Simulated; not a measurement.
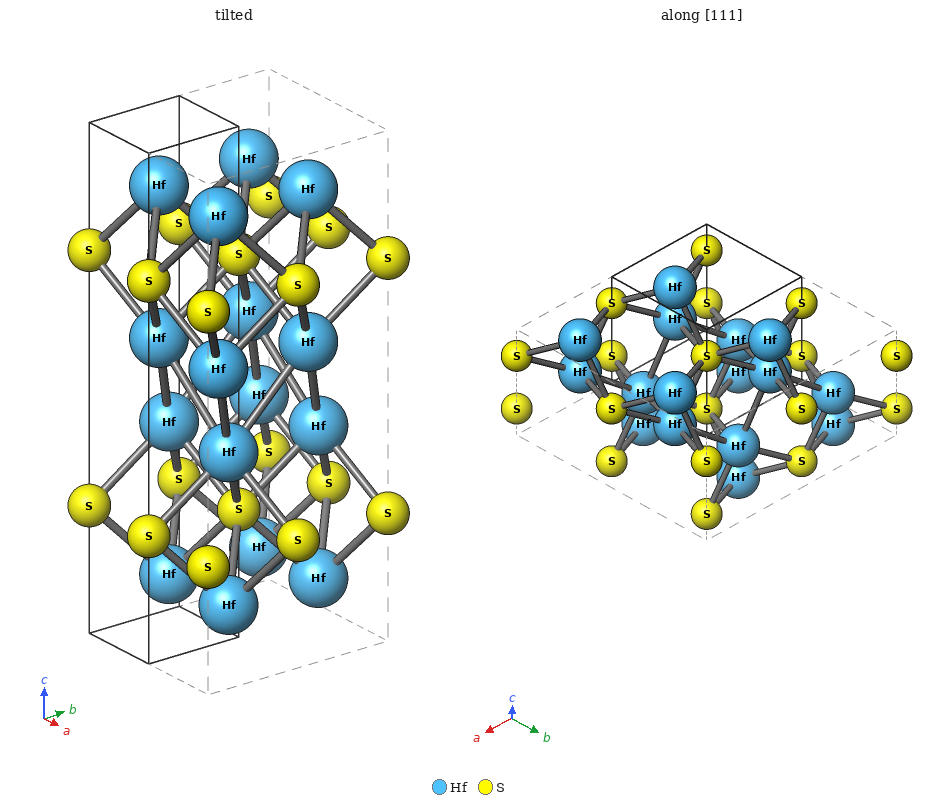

An orthographic ball-and-stick view of the structure, slightly off an axis and along [111]. One conventional unit cell is drawn solid; the view covers 2×2×1 cells. Cell: a = 3.388 Å, b = 3.388 Å, c = 11.805 Å, α = 90.00°, β = 90.00°, γ = 120.00°.

Caption:

The stoichiometry is Hf$_{2}$S. Its lattice is primitive hexagonal, its space group P6_3/mmc (No. 194). Counting shared atoms by their share gives 4 Hf, 2 S, or 6 atoms. Each Hf is bonded to three Hf and three S (about 3.1 Å to Hf, 2.6 Å to S). Each S has six Hf in a trigonal prismatic arrangement at about 2.6 Å. Some metal-metal contacts may not be counted. The bonds build a three-dimensional framework.

The cell started as a structure listed in the Materials Project. A relaxation with the program, DFT PBE, scalar-relativistic, plane waves, PAW gave the geometry drawn.

The PBE cell relaxation behind this (6 atoms in its input) took 3.2 min (wall time) on one thread of Intel Xeon Platinum 8259CL (Skylake/Cascade Lake), with a peak memory of 0.69 GiB. The host was shared, and the program was a development build.
